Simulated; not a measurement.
Al₁₅BO₂₄: geometry relaxation (part 4 of 4)

The same run, continued: Al₁₅BO₂₄ (defect cell, 40 atoms in the cell); DFT, PBE, plane-wave PAW, default files, scalar-relativistic, frozen cores, no spin polarisation; cutoff 420 eV, 4×4×4 k-mesh, Fermi–Dirac smearing of 0.01 eV. The structure derives from an entry of the Crystallography Open Database. It belongs to a series of runs on one base structure; here: B on a Al site, charge +0, ions relaxed.

### Trajectory as extended XYZ, continued
```
40
Lattice="-4.7605 -2.7485 4.3319 4.7605 -2.7485 4.3319 0.0000 5.4970 4.3319" Properties=species:S:1:pos:R:3:forces:R:3 step=4 energy=-21892.17337
B     0.0000    0.0000    4.8943    0.0000   0.0000   1.3936
Al    0.0064   -2.7599    8.8942   -0.0133  -0.2454   0.0463
Al   -2.3933    1.3744    8.8942   -0.2058   0.1342   0.0463
Al    2.3869    1.3854    8.8942    0.2192   0.1111   0.0463
Al    0.0000    0.0000    2.0046    0.0000   0.0000   1.0302
Al   -0.0182   -2.7072    6.2256   -0.0308  -0.4099   0.1914
Al   -2.3354    1.3694    6.2256   -0.3395   0.2316   0.1914
Al    2.3536    1.3379    6.2256    0.3704   0.1782   0.1914
Al    0.0000    0.0000    8.4193    0.0000   0.0000   0.2273
Al   -0.0101    2.6747    4.0674   -0.2146   0.0053  -0.3396
Al    2.3214   -1.3286    4.0674    0.1119   0.1832  -0.3396
Al   -2.3113   -1.3461    4.0674    0.1027  -0.1885  -0.3396
Al    0.0000    0.0000   11.0814    0.0000   0.0000   0.1738
Al   -0.0224    2.7378    6.7428   -0.2892   1.0190   0.4677
Al    2.3822   -1.3495    6.7428    1.0271  -0.2591   0.4677
Al   -2.3598   -1.3883    6.7428   -0.7379  -0.7600   0.4677
O    -0.9265    1.3712    7.5846    0.1090  -0.1274  -0.1331
O     3.8448    1.3544    7.5745   -0.0642   0.1194   0.0064
O     1.4359    0.0385    3.2795    1.0593   0.0559  -1.1920
O     1.4578   -2.7313    7.5463   -0.1106   0.1092  -0.0010
O    -0.7242   -1.4880    7.5846    0.0558   0.1581  -0.1331
O    -0.7513    1.2242    3.2795   -0.5780   0.8894  -1.1920
O     1.6365    2.6281    7.5463   -0.0393  -0.1504  -0.0010
O    -3.0954    2.6525    7.5745   -0.0714  -0.1153   0.0064
O     1.6507    0.1168    7.5846   -0.1649  -0.0307  -0.1331
O    -3.0943    0.1032    7.5463    0.1499   0.0412  -0.0010
O    -0.7494   -4.0069    7.5745    0.1355  -0.0042   0.0064
O    -0.6846   -1.2627    3.2795   -0.4813  -0.9453  -1.1920
O     0.7724   -1.1723    5.3502    0.5049  -1.0725   0.3788
O    -3.7920   -1.3534    5.4171    0.1848   0.3029  -0.2599
O    -1.4757   -0.0206    9.7319   -0.0330  -0.0639  -0.0159
O    -1.4527    2.7670    5.4234   -0.0094  -0.3116  -0.0908
O     0.6290    1.2551    5.3502    0.6764   0.9735   0.3788
O     0.7557   -1.2677    9.7319    0.0719   0.0034  -0.0159
O    -1.6699   -2.6416    5.4234    0.2746   0.1476  -0.0908
O     3.0681   -2.6073    5.4171   -0.3547   0.0086  -0.2599
O    -1.4014   -0.0828    5.3502   -1.1812   0.0990   0.3788
O     3.1226   -0.1254    5.4234   -0.2651   0.1640  -0.0908
O     0.7239    3.9607    5.4171    0.1699  -0.3115  -0.2599
O     0.7200    1.2883    9.7319   -0.0389   0.0606  -0.0159
40
Lattice="-4.7605 -2.7485 4.3319 4.7605 -2.7485 4.3319 0.0000 5.4970 4.3319" Properties=species:S:1:pos:R:3:forces:R:3 step=7 energy=-21893.44708
B     0.0000    0.0000    5.3483    0.0000   0.0000  -0.0172
Al    0.0041   -2.7682    8.9179   -0.0435   0.0917  -0.1341
Al   -2.3994    1.3805    8.9179    0.1012  -0.0082  -0.1341
Al    2.3953    1.3877    8.9179   -0.0577  -0.0835  -0.1341
Al    0.0000    0.0000    2.0488    0.0000   0.0000   0.3171
Al   -0.0131   -2.7563    6.2693   -0.0731   0.0830   0.0155
Al   -2.3805    1.3895    6.2693    0.1084   0.0218   0.0155
Al    2.3936    1.3668    6.2693   -0.0353  -0.1048   0.0155
Al    0.0000    0.0000    8.4440    0.0000   0.0000  -0.0987
Al   -0.0231    2.6924    4.0275   -0.0957  -0.1713  -0.0661
Al    2.3432   -1.3261    4.0275   -0.1005   0.1685  -0.0661
Al   -2.3201   -1.3662    4.0275    0.1962   0.0027  -0.0661
Al    0.0000    0.0000   11.0884    0.0000   0.0000   0.0182
Al   -0.0371    2.7710    6.7287   -0.1500   0.0387   0.1481
Al    2.4183   -1.3533    6.7287    0.1085   0.1105   0.1481
Al   -2.3812   -1.4176    6.7287    0.0415  -0.1492   0.1481
O    -0.9181    1.3677    7.5762   -0.0360  -0.0050   0.0493
O     3.8295    1.3823    7.5737   -0.0040   0.0663   0.0004
O     1.5235   -0.0458    3.1088    0.0626  -0.0011  -0.1129
O     1.4729   -2.7132    7.5587   -0.0220  -0.0467  -0.0184
O    -0.7254   -1.4789    7.5762    0.0223  -0.0286   0.0493
O    -0.7220    1.3423    3.1088   -0.0304   0.0548  -0.1129
O     1.6132    2.6321    7.5587    0.0514   0.0043  -0.0184
O    -3.1118    2.6253    7.5737   -0.0554  -0.0366   0.0004
O     1.6435    0.1113    7.5762    0.0136   0.0337   0.0493
O    -3.0861    0.0810    7.5587   -0.0295   0.0424  -0.0184
O    -0.7177   -4.0076    7.5737    0.0594  -0.0297   0.0004
O    -0.8014   -1.2964    3.1088   -0.0323  -0.0537  -0.1129
O     0.7573   -1.1987    5.4200   -0.0063   0.0431   0.0440
O    -3.7525   -1.3436    5.3743   -0.0405   0.0357  -0.0825
O    -1.4703   -0.0042    9.7464   -0.0148   0.0379   0.0419
O    -1.4647    2.7000    5.3592   -0.0134   0.0432   0.0413
O     0.6595    1.2552    5.4200   -0.0342  -0.0270   0.0440
O     0.7388   -1.2712    9.7464   -0.0254  -0.0318   0.0419
O    -1.6059   -2.6184    5.3592   -0.0307  -0.0332   0.0413
O     3.0398   -2.5779    5.3743   -0.0106  -0.0529  -0.0825
O    -1.4168   -0.0565    5.4200    0.0405  -0.0161   0.0440
O     3.0706   -0.0815    5.3592    0.0441  -0.0100   0.0413
O     0.7126    3.9215    5.3743    0.0511   0.0173  -0.0825
O     0.7315    1.2754    9.7464    0.0402  -0.0061   0.0419
40
Lattice="-4.7605 -2.7485 4.3319 4.7605 -2.7485 4.3319 0.0000 5.4970 4.3319" Properties=species:S:1:pos:R:3:forces:R:3 step=9 energy=-21893.45183
B     0.0000    0.0000    5.3678    0.0000   0.0000  -0.2097
Al    0.0044   -2.7670    8.9137    0.0002   0.0373  -0.0544
Al   -2.3985    1.3797    8.9137    0.0322  -0.0189  -0.0544
Al    2.3941    1.3873    8.9137   -0.0324  -0.0185  -0.0544
Al    0.0000    0.0000    2.0565    0.0000   0.0000   0.1124
Al   -0.0140   -2.7567    6.2695   -0.0103   0.0857  -0.0292
Al   -2.3803    1.3905    6.2695    0.0794  -0.0340  -0.0292
Al    2.3944    1.3662    6.2695   -0.0691  -0.0518  -0.0292
Al    0.0000    0.0000    8.4445    0.0000   0.0000  -0.0373
Al   -0.0255    2.6887    4.0237   -0.0161  -0.0417   0.0660
Al    2.3413   -1.3223    4.0237   -0.0280   0.0347   0.0660
Al   -2.3157   -1.3665    4.0237    0.0441   0.0069   0.0660
Al    0.0000    0.0000   11.0895    0.0000   0.0000  -0.0009
Al   -0.0420    2.7740    6.7323   -0.0181  -0.0504   0.0054
Al    2.4233   -1.3507    6.7323   -0.0346   0.0409   0.0054
Al   -2.3814   -1.4233    6.7323    0.0527   0.0095   0.0054
O    -0.9197    1.3675    7.5771   -0.0100   0.0030   0.0444
O     3.8291    1.3838    7.5738   -0.0134   0.0214  -0.0042
O     1.5262   -0.0478    3.1053   -0.0269  -0.0047  -0.0757
O     1.4734   -2.7134    7.5564    0.0089  -0.0146  -0.0070
O    -0.7244   -1.4802    7.5771    0.0024  -0.0101   0.0444
O    -0.7218    1.3456    3.1053    0.0175  -0.0209  -0.0757
O     1.6132    2.6327    7.5564    0.0082   0.0150  -0.0070
O    -3.1129    2.6243    7.5738   -0.0118  -0.0223  -0.0042
O     1.6441    0.1128    7.5771    0.0076   0.0072   0.0444
O    -3.0866    0.0807    7.5564   -0.0171  -0.0004  -0.0070
O    -0.7162   -4.0080    7.5738    0.0252   0.0009  -0.0042
O    -0.8045   -1.2979    3.1053    0.0094   0.0256  -0.0757
O     0.7534   -1.1923    5.4198    0.1253  -0.2002   0.1163
O    -3.7515   -1.3422    5.3720   -0.0152   0.0200  -0.0435
O    -1.4705   -0.0037    9.7468   -0.0053   0.0252   0.0191
O    -1.4661    2.7016    5.3607   -0.0037   0.0129   0.0073
O     0.6558    1.2486    5.4198    0.1107   0.2086   0.1163
O     0.7384   -1.2716    9.7468   -0.0191  -0.0172   0.0191
O    -1.6066   -2.6205    5.3607   -0.0094  -0.0096   0.0073
O     3.0381   -2.5778    5.3720   -0.0098  -0.0232  -0.0435
O    -1.4092   -0.0563    5.4198   -0.2360  -0.0084   0.1163
O     3.0727   -0.0812    5.3607    0.0130  -0.0033   0.0073
O     0.7134    3.9200    5.3720    0.0249   0.0031  -0.0435
O     0.7321    1.2753    9.7468    0.0245  -0.0080   0.0191
40
Lattice="-4.7605 -2.7485 4.3319 4.7605 -2.7485 4.3319 0.0000 5.4970 4.3319" Properties=species:S:1:pos:R:3:forces:R:3 step=12 energy=-21893.45819
B     0.0000    0.0000    5.3552    0.0000   0.0000  -0.0019
Al    0.0056   -2.7650    8.9096    0.0008  -0.0006   0.0004
Al   -2.3974    1.3776    8.9096   -0.0009  -0.0004   0.0004
Al    2.3917    1.3874    8.9096    0.0001   0.0010   0.0004
Al    0.0000    0.0000    2.0586    0.0000   0.0000  -0.0045
Al   -0.0133   -2.7544    6.2681    0.0005   0.0003  -0.0007
Al   -2.3788    1.3888    6.2681    0.0000  -0.0006  -0.0007
Al    2.3921    1.3657    6.2681   -0.0005   0.0003  -0.0007
Al    0.0000    0.0000    8.4457    0.0000   0.0000   0.0034
Al   -0.0271    2.6889    4.0272    0.0008  -0.0002   0.0016
Al    2.3422   -1.3210    4.0272   -0.0006  -0.0006   0.0016
Al   -2.3151   -1.3679    4.0272   -0.0002   0.0008   0.0016
Al    0.0000    0.0000   11.0908    0.0000   0.0000  -0.0024
Al   -0.0427    2.7725    6.7327   -0.0017  -0.0022   0.0010
Al    2.4224   -1.3493    6.7327   -0.0011   0.0025   0.0010
Al   -2.3797   -1.4232    6.7327    0.0027  -0.0003   0.0010
O    -0.9202    1.3676    7.5808    0.0011   0.0014  -0.0016
O     3.8267    1.3841    7.5735    0.0011   0.0017  -0.0027
O     1.5255   -0.0493    3.1026    0.0000   0.0006  -0.0005
O     1.4759   -2.7134    7.5560   -0.0016   0.0005  -0.0005
O    -0.7243   -1.4807    7.5808   -0.0018   0.0003  -0.0016
O    -0.7200    1.3457    3.1026   -0.0006  -0.0003  -0.0005
O     1.6120    2.6349    7.5560    0.0003  -0.0016  -0.0005
O    -3.1120    2.6220    7.5735   -0.0020   0.0001  -0.0027
O     1.6445    0.1131    7.5808    0.0007  -0.0017  -0.0016
O    -3.0879    0.0786    7.5560    0.0013   0.0011  -0.0005
O    -0.7147   -4.0060    7.5735    0.0010  -0.0018  -0.0027
O    -0.8054   -1.2964    3.1026    0.0005  -0.0004  -0.0005
O     0.7577   -1.1952    5.4250   -0.0047   0.0016   0.0017
O    -3.7517   -1.3416    5.3688   -0.0013   0.0018   0.0007
O    -1.4710   -0.0020    9.7487    0.0012  -0.0004   0.0015
O    -1.4661    2.7011    5.3609   -0.0011   0.0001   0.0011
O     0.6562    1.2538    5.4250    0.0009  -0.0048   0.0017
O     0.7372   -1.2729    9.7487   -0.0003   0.0012   0.0015
O    -1.6062   -2.6202    5.3609    0.0004  -0.0010   0.0011
O     3.0376   -2.5783    5.3688   -0.0009  -0.0020   0.0007
O    -1.4139   -0.0586    5.4250    0.0037   0.0032   0.0017
O     3.0723   -0.0809    5.3609    0.0006   0.0009   0.0011
O     0.7140    3.9198    5.3688    0.0022   0.0003   0.0007
O     0.7338    1.2749    9.7487   -0.0009  -0.0009   0.0015
```

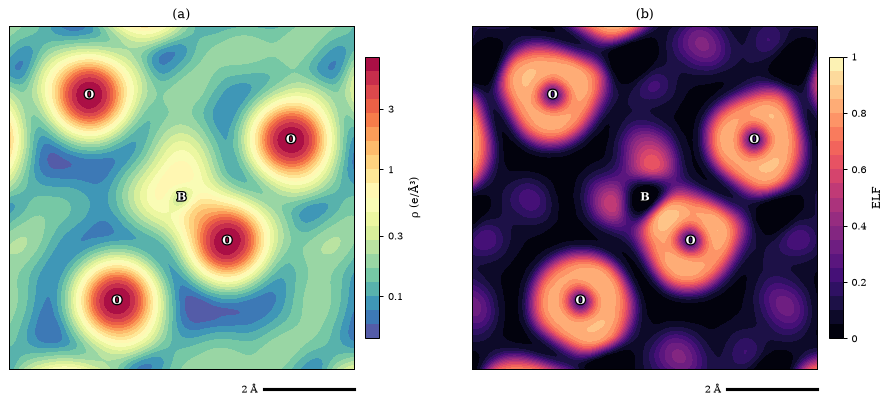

(a) valence electron density; (b) electron localisation function on the (100) plane of the calculation cell. B–O (1.42 Å): ρ at the midpoint is about 1.9 e/Å³; the ELF peaks at about 0.90 between the atoms (a shared but strongly polarised pair). Away from the nuclei the density in this plane falls to 0.05 e/Å³ at its lowest. The fields are those of the smooth PAW valence density.

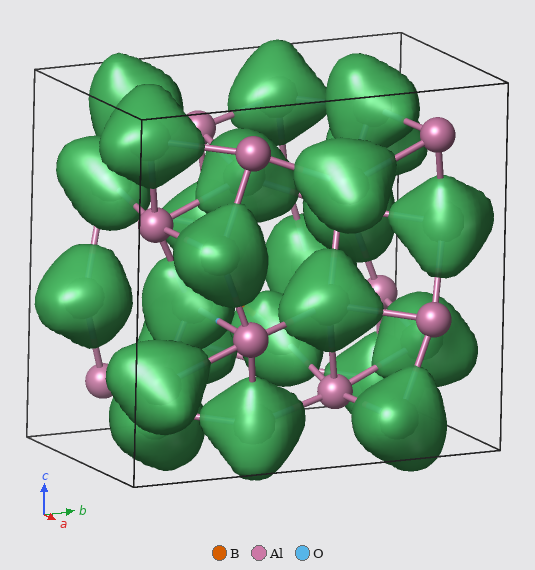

Isosurface of the ELF at 0.7 (green), seen slightly off an axis. Only the valence region is drawn (cores and ρ < 0.01 e/Å³ removed). Sticks mark near contacts. The outline is the calculation cell. Profiles from the grid: B–O (1.42 Å): the ELF peaks at about 0.90 between the atoms, which marks a polar covalent bond. Al–O (1.76 Å): the ELF is about 0.85 at the midpoint.

This output came from the following input.

### Input
```yaml
crystal:
  lattice:
    - [-4.7605, -2.7484759565, 4.3318666667]
    - [4.7605, -2.7484759565, 4.3318666667]
    - [0.0, 5.4969519129, 4.3318666667]
  atoms:
    - { symbol: B, position: [0.35216, 0.35216, 0.35216] }
    - { symbol: Al, position: [0.85216, 0.85216, 0.35216] }
    - { symbol: Al, position: [0.85216, 0.35216, 0.85216] }
    - { symbol: Al, position: [0.35216, 0.85216, 0.85216] }
    - { symbol: Al, position: [0.14784, 0.14784, 0.14784] }
    - { symbol: Al, position: [0.64784, 0.64784, 0.14784] }
    - { symbol: Al, position: [0.64784, 0.14784, 0.64784] }
    - { symbol: Al, position: [0.14784, 0.64784, 0.64784] }
    - { symbol: Al, position: [0.64784, 0.64784, 0.64784] }
    - { symbol: Al, position: [0.14784, 0.14784, 0.64784] }
    - { symbol: Al, position: [0.14784, 0.64784, 0.14784] }
    - { symbol: Al, position: [0.64784, 0.14784, 0.14784] }
    - { symbol: Al, position: [0.85216, 0.85216, 0.85216] }
    - { symbol: Al, position: [0.35216, 0.35216, 0.85216] }
    - { symbol: Al, position: [0.35216, 0.85216, 0.35216] }
    - { symbol: Al, position: [0.85216, 0.35216, 0.35216] }
    - { symbol: O, position: [0.59666, 0.40334, 0.75] }
    - { symbol: O, position: [0.09666, 0.90334, 0.75] }
    - { symbol: O, position: [0.09666, 0.40334, 0.25] }
    - { symbol: O, position: [0.59666, 0.90334, 0.25] }
    - { symbol: O, position: [0.75, 0.59666, 0.40334] }
    - { symbol: O, position: [0.25, 0.09666, 0.40334] }
    - { symbol: O, position: [0.25, 0.59666, 0.90334] }
    - { symbol: O, position: [0.75, 0.09666, 0.90334] }
    - { symbol: O, position: [0.40334, 0.75, 0.59666] }
    - { symbol: O, position: [0.90334, 0.25, 0.59666] }
    - { symbol: O, position: [0.90334, 0.75, 0.09666] }
    - { symbol: O, position: [0.40334, 0.25, 0.09666] }
    - { symbol: O, position: [0.40334, 0.59666, 0.25] }
    - { symbol: O, position: [0.90334, 0.09666, 0.25] }
    - { symbol: O, position: [0.90334, 0.59666, 0.75] }
    - { symbol: O, position: [0.40334, 0.09666, 0.75] }
    - { symbol: O, position: [0.25, 0.40334, 0.59666] }
    - { symbol: O, position: [0.75, 0.90334, 0.59666] }
    - { symbol: O, position: [0.75, 0.40334, 0.09666] }
    - { symbol: O, position: [0.25, 0.90334, 0.09666] }
    - { symbol: O, position: [0.59666, 0.25, 0.40334] }
    - { symbol: O, position: [0.09666, 0.75, 0.40334] }
    - { symbol: O, position: [0.09666, 0.25, 0.90334] }
    - { symbol: O, position: [0.59666, 0.75, 0.90334] }
kpoints:
  mp_grid: { grid: [4, 4, 4] }
scf:
  occupations: { method: fermi_dirac, width: 0.01 }
hamiltonian:
  xc: pbe
  pseudopotentials: { kind: paw, frozen_core: stored }
output:
  forces: true
  stress: true
  populations: true
  efg: { quadrupole_moments_barn: { B: 0.04059, Al: 0.1466, O: -0.02558 } }
  write_density: true
  write_potential: true
  elf: true
  volumetric_format: npy
relax:
  f_tol: 0.02
  max_steps: 50
```

Launch command:
```bash
dft run input.yaml --threads 4 --pin off --max-ram 8192MiB --backend cpu --events-out ev --progress --plain --runs-dir out
```

### Key numbers

- outcome: converged
- electrons treated: 192
- free energy: −21893.4582 eV
- Fermi energy: 10.825 eV
- gap on the k-point mesh: 5.56 eV
- pressure: 6.41 GPa
- final volume: 340.07 Å³
- field gradient V_zz (10²¹ V/m²): B 2.84, Al 0.93, Al 0.93, Al 0.93, Al 0.74, Al 1.18, Al 1.18, Al 1.18 (the first 8 of 40 sites)
- largest force (length of the vector) at the end, held atoms and coordinates included: 0.005 eV/Å
- hardware: 4 threads of Intel Xeon (Granite Rapids), 64 GiB of memory available, shared host
- wall time: 94 s (CPU time 6 min)
- peak memory: 1.6 GiB

### Remarks

Warnings of the run: the SCF threshold is looser than advised for the printed stress.
